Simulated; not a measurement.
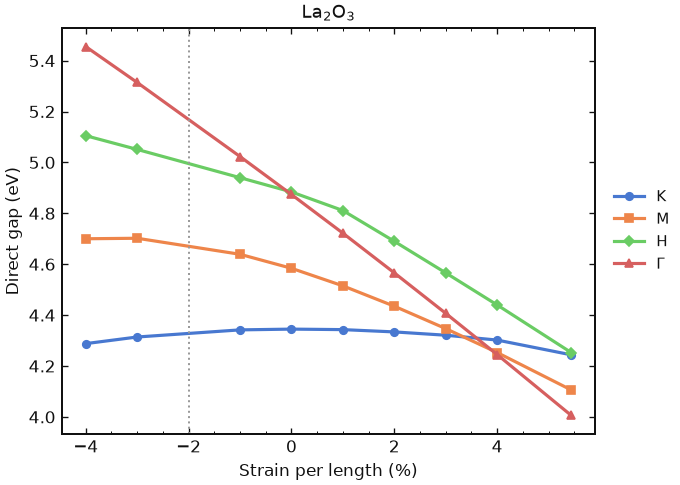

Direct gap at each named k point. The names follow the standardised cell of this lattice; in reduced coordinates of the cell that was run, K is (0.333, 0.333, 0), M is (0.5, 0, 0) and H is (0.333, 0.333, 0.5). One run is left out (dotted line).

System: La2O3, space group P-3m1 (No. 164), 5 atoms in the cell, relaxed with r2SCAN; unstrained, a = 3.935 Å, c = 6.126 Å (hexagonal axes). All lengths are scaled by the strain listed, and the atoms are relaxed again with r2SCAN. Points keep the names and reduced coordinates of the unstrained primitive cell. r2SCAN, built-in PAW set, no spin polarisation, no spin-orbit coupling, 12×12×4 k mesh, 500 eV cutoff, fixed occupations.

| strain | K (eV) | M (eV) | H (eV) | Γ (eV) |
| --- | --- | --- | --- | --- |
| −4 % | 4.29 | 4.70 | 5.11 | 5.46 |
| −3 % | 4.31 | 4.70 | 5.05 | 5.31 |
| −1 % | 4.34 | 4.64 | 4.94 | 5.02 |
| 0 % | 4.35 | 4.58 | 4.88 | 4.87 |
| +1 % | 4.34 | 4.52 | 4.81 | 4.72 |
| +2 % | 4.33 | 4.44 | 4.69 | 4.57 |
| +3 % | 4.32 | 4.35 | 4.57 | 4.41 |
| +4 % | 4.30 | 4.25 | 4.44 | 4.25 |
| +5.44 % | 4.24 | 4.11 | 4.25 | 4.01 |

Question: Estimate the values at −2 %.

Answer: Fits through the other points give 4.33 eV at K, 4.67 eV at M, 5.01 eV at H and 5.17 eV at Γ (parabolas). The run itself gives 4.33, 4.68, 5.00 and 5.17 eV, within 0.01 eV of the estimates.

Question: How fast do these gaps move with strain?

Answer: Straight lines through the points have slopes of −65 at M, −89 at H and −153 at Γ (meV for each 1 % of strain). The points bend away from straight lines by up to 0.09 eV, so these are means over the range. No slope is given for K, where the curve bends too much.

The smallest gap over all k points computed is 4.24, 4.30, 4.30, 4.27, 4.23, 4.15, 4.08, 4.00, 3.92 and 3.79 eV in turn; it lies up to 0.33 eV under the lowest value plotted. Spin-orbit coupling is left out, which matters for La. The PAW data sets were made with another functional. Semilocal functionals put the empty 4f levels of La too low. LDA, GGA and most meta-GGA functionals understate gaps.

Cost: 10 timed runs behind this (r2SCAN single point; inputs of 5 atoms) took 8.7 to 20 s of wall time each (median 14 s), on 2 to 4 threads of AMD EPYC (Zen 3) or AMD EPYC 7R13 (Zen 3). Launch command of the longest: `dft run input.yaml --threads 4 --pin off --max-ram 4608MiB --backend cpu --events-out ev --progress --plain --runs-dir out`. The hosts were shared with other jobs. The program was a development build.
